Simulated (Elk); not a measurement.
# Energy of NaCl along an even scaling of the cell

System: NaCl (2 atoms in the cell).
Method: Kohn-Sham DFT of a periodic cell, LDA, APW+lo converged, no spin polarisation (Elk 11.2.3 (patched build)).

The 7 runs differ only in the geometry, by an even scaling of the cell at fixed fractional positions. The structure derives from a Materials Project entry.

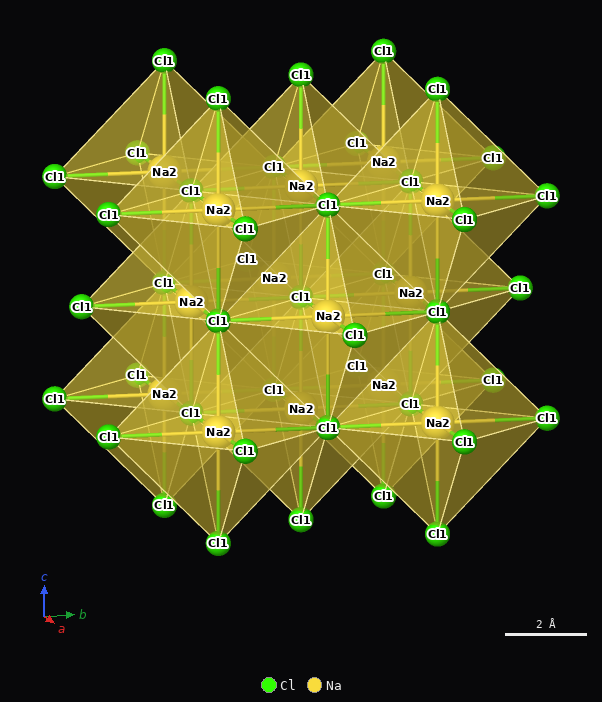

Figure 1. The structure of run 4 (polyhedral view of the cell 4 times as large as that of the calculation, set on its symmetry axes, seen slightly off an axis; polyhedra are completed across the faces of the cell; atoms are numbered from 1 in the order of the input). An atom can appear more than once, as a periodic image.

## Input of run 4
```
tasks
  0

xctype
  3

rgkmax
  10.0

gmaxvr
  20.0

lmaxapw
  10

lmaxo
  8

nrmtscf
  1.5

nxlo
  2

lorbcnd
  .true.

nempty
  8

epspot
  1e-06

epsengy
  1e-05

maxscl
  120

stype
  3

swidth
  0.001837466

tforce
  .true.

sppath
  './'

avec
  0.00000000000 5.28001425634 5.28001425634
  5.28001425634 0.00000000000 5.28001425634
  5.28001425634 5.28001425634 0.00000000000

atoms
  2
  'Cl.in'
  1
  0.5000000000 0.5000000000 0.5000000000   0.000 0.000 0.000
  'Na.in'
  1
  0.0000000000 0.0000000000 0.0000000000   0.000 0.000 0.000

ngridk
  8 8 8
```

Command:
```bash
OMP_NUM_THREADS=2 elk
```

Run 2 has the same physical settings and fractional positions; its lattice vectors (Å) are:
```
   0.000000    2.756301    2.756301
   2.756301    0.000000    2.756301
   2.756301    2.756301    0.000000
```

## Results, with one run withheld

```tsv
run	volume per atom (Å³)	free energy per atom, from the lowest run given (meV)	gap on the mesh (eV)
1	20.504	0.00	5.05
2	20.940	?	?
3	21.376	4.24	4.88
4	21.813	8.58	4.80
5	22.249	14.17	4.72
6	22.685	20.87	4.65
7	23.121	28.55	4.58
```

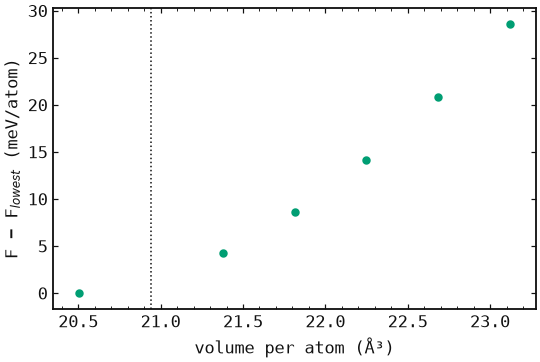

Figure 2. Free energy per atom of the runs given; the dotted line marks run 2.

Estimate the energy of run 2 from the others.

A cubic polynomial in V^(−2/3) (the Birch–Murnaghan form), fitted to the 6 runs given, misses them by under 0.01 meV per atom. With x = V^(−2/3) − 0.12764 Å⁻², it reads F = 9.953 − 3141.3 x + 2.4252e+05 x² + 6.1762e+05 x³ (meV per atom). At run 2 it gives 1.32 meV per atom, and the run itself gives 1.32. The fit has no minimum inside this range. The gap on the mesh goes, without turning, from 5.05 eV in run 1 to 4.58 eV in run 7; run 2 has 4.96 eV. These are gaps of this functional on this mesh, which can miss the band edges; they aren't the measured gap.

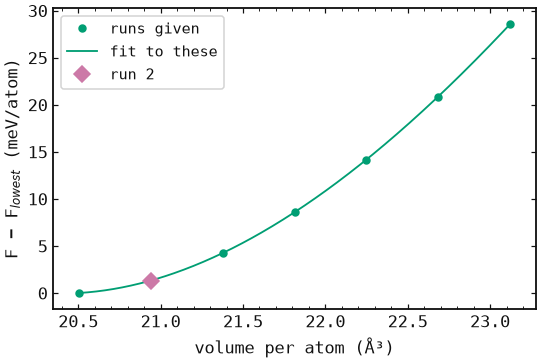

Figure 3. The fit and the withheld run.

## End of the output (run 2)
```
[...]



Charges :
 core                        :    12.00000000
 valence                     :    16.00000000
 interstitial                :    2.266163859
 muffin-tins (core leakage)
  species : 1 (Cl)
   atom 1                    :    15.67622752     (  0.1418669534E-04)
  species : 2 (Na)
   atom 1                    :    10.05760862     ( -0.3368542529E-06)
 total in muffin-tins        :    25.73383614
 total calculated charge     :    27.99997586
 total charge                :    28.00000000
 error                       :   0.2413512506E-04

┌──────────────────────────────┐
│ Self-consistent loop stopped │
└──────────────────────────────┘

Wrote STATE.OUT

Forces :
 species :    1 (Cl)
  atom :    1
   Hellmann-Feynman          :    -0.00000000   -0.00000000   -0.00000000
   IBS                       :     0.00000000    0.00000000    0.00000000
   total force               :    -0.00000000   -0.00000000   -0.00000000
   total magnitude           :     0.00000000
 species :    2 (Na)
  atom :    1
   Hellmann-Feynman          :    -0.00000000    0.00000000    0.00000000
   IBS                       :     0.00000000   -0.00000000   -0.00000000
   total force               :     0.00000000    0.00000000    0.00000000
   total magnitude           :     0.00000000
```

Timing: 7 timed runs behind this (LDA equation of state; inputs of 2 atoms) needed 41 to 48 s of wall time each (median 46 s), on 2 threads of Arm Neoverse V1. The hosts were shared, so the times are rough.
